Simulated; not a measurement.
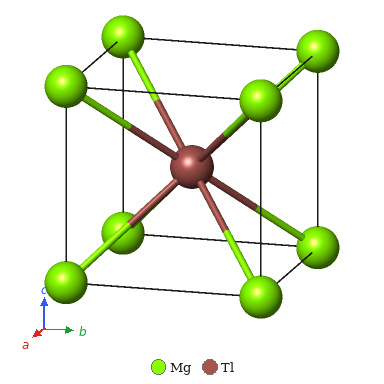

System: MgTl, space group Pm-3m (No. 221). The picture shows the conventional cell.

Starting cell:
```cif
data_structure
_symmetry_space_group_name_H-M 'P 1'
_symmetry_Int_Tables_number 1
_cell_length_a 3.6350
_cell_length_b 3.6350
_cell_length_c 3.6350
_cell_angle_alpha 90.000
_cell_angle_beta 90.000
_cell_angle_gamma 90.000
_cell_volume 48.03
loop_
_atom_site_label
_atom_site_type_symbol
_atom_site_fract_x
_atom_site_fract_y
_atom_site_fract_z
_atom_site_occupancy
Mg1 Mg 0.00000 0.00000 0.00000 1
Tl1 Tl 0.50000 0.50000 0.50000 1
```

Input of one of the runs behind the figure:
```
crystal:
  lattice:
    - [3.635, 0.0, 0.0]
    - [0.0, 3.635, 0.0]
    - [0.0, 0.0, 3.635]
  atoms:
    - { symbol: Mg, position: [0.0, 0.0, 0.0] }
    - { symbol: Tl, position: [0.5, 0.5, 0.5] }
kpoints:
  mp_grid: { grid: [9, 9, 9] }
  band_path:
    path:
      - [0.0, 0.0, 0.0]
      - [0.0, 0.5, 0.0]
      - [0.5, 0.5, 0.0]
      - [0.0, 0.0, 0.0]
      - [0.5, 0.5, 0.5]
      - [0.0, 0.5, 0.0]
      - [0.5, 0.5, 0.5]
      - [0.5, 0.5, 0.0]
    npoints: 8
scf:
  occupations: { method: fermi_dirac, width: 0.05 }
hamiltonian:
  xc: pbe
  pseudopotentials: { kind: all_electron, lapw: { basis_error: 0.0005 } }
output:
  forces: true
  stress: true
  eigenvalues: true
  populations: true
  dos: { projected: true, de: 0.2, e_range: [-14, 8] }
```

Calculation: periodic Kohn-Sham DFT of a crystal at fixed atoms, scaled to the stated factor times the given cell; pressure positive in compression, energy less spherical unpolarised free atoms. Level: PBE, no spin-orbit coupling.

- method: all-electron LAPW
- relativity: scalar
- k mesh: 9×9×9
- occupations: Fermi–Dirac
- smearing width: 0.05 eV
- basis error target: 0.5 (meV/atom)
- nucleus: Gaussian

V(given) is 24.02 Å³/atom.

What does the calculation give for the energy less free atoms and pressure against V/V(given)? The V/V(given) takes the values 0.950, 0.975, 1.000, 1.025, 1.050.

The energy less free atoms falls from −1.8752 eV/atom at V/V(given) 0.950 to −1.8993 eV/atom at 1.050. The pressure falls from 3.932 GPa at V/V(given) 0.950 to −0.320 GPa at 1.050, and changes sign near 1.041. The volume at zero pressure from a fit of the pressures is 25 Å³/atom. The bulk modulus from that fit is 34.7 GPa.

```
V/V(given)  energy less free atoms (eV/atom)  pressure (GPa)
     0.950                           -1.8752           3.932
     0.975                           -1.8874           2.640
     1.000                           -1.8952           1.514
     1.025                           -1.8990           0.533
     1.050                           -1.8993          -0.320
```

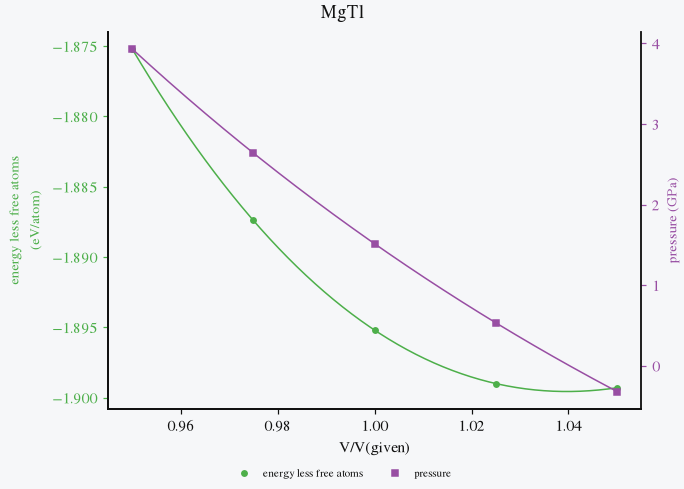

Limits of the calculation: no spin-orbit coupling on heavy atoms.

Timing: 5 timed runs behind this (inputs of 2 atoms) took 8.3 to 13 s of wall time each (median 8.9 s), on one thread (processor not recorded). The program was a development build.
